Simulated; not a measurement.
System: InHg, space group R-3m (No. 166).

Structure:
```yaml
crystal:
  lattice:
    - [1.78600, 1.03115, 4.38933]
    - [-1.78600, 1.03115, 4.38933]
    - [0.00000, -2.06230, 4.38933]
  atoms:
    - { symbol: In, position: [0.50000, 0.50000, 0.50000] }
    - { symbol: Hg, position: [0.00000, 0.00000, 0.00000] }
```

Computed with an electronic-structure code: periodic Kohn-Sham DFT of a crystal at fixed atoms, scaled to the stated factor times the given cell; pressure positive in compression. Level: PBEsol, no spin-orbit coupling.

- method: all-electron PAW
- relativity: scalar
- k mesh: 11×11×11
- occupations: Fermi–Dirac
- smearing width: 0.05 eV
- nucleus: Gaussian

V(given) is 24.25 Å³/atom.

Describe the result: the pressure against V/V(given). The V/V(given) takes the values 0.94, 0.96, 0.98, 0.99, 1.00, 1.01, 1.02, 1.04, 1.06.

The pressure falls from 3.811 GPa at V/V(given) 0.94 to −1.717 GPa at 1.06, and changes sign near 1.01. The volume at zero pressure from a fit of the pressures is 24.6 Å³/atom. The bulk modulus from that fit is 41.6 GPa.

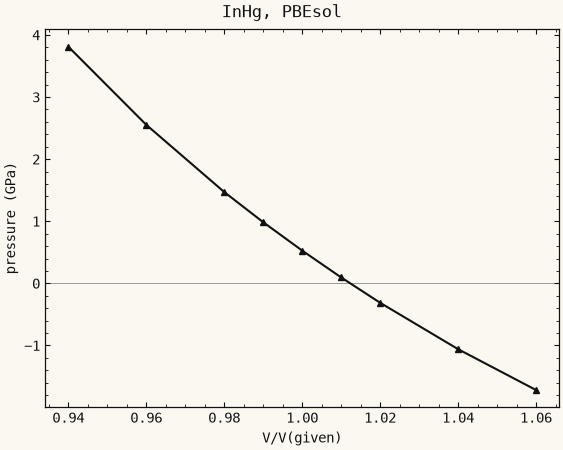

Caveats: field gradient without spin-orbit coupling on heavy atoms; no gap: field gradients move with the k mesh; no spin-orbit coupling on heavy atoms; the atomic fractions, and in a volume scan the shape, are frozen while scaling, which makes layered, chain and framework solids too stiff.

Time and hardware: 9 timed runs behind this (inputs of 2 atoms) took 19 to 25 s of wall time each (median 20 s), on one thread of Arm Neoverse V2. Launch command: `dft run input.yaml --threads 1 --pin off --max-ram 3072MiB --backend cpu --events-out ev --progress --plain --runs-dir out`. The hosts were shared with other jobs. The program was a development build.
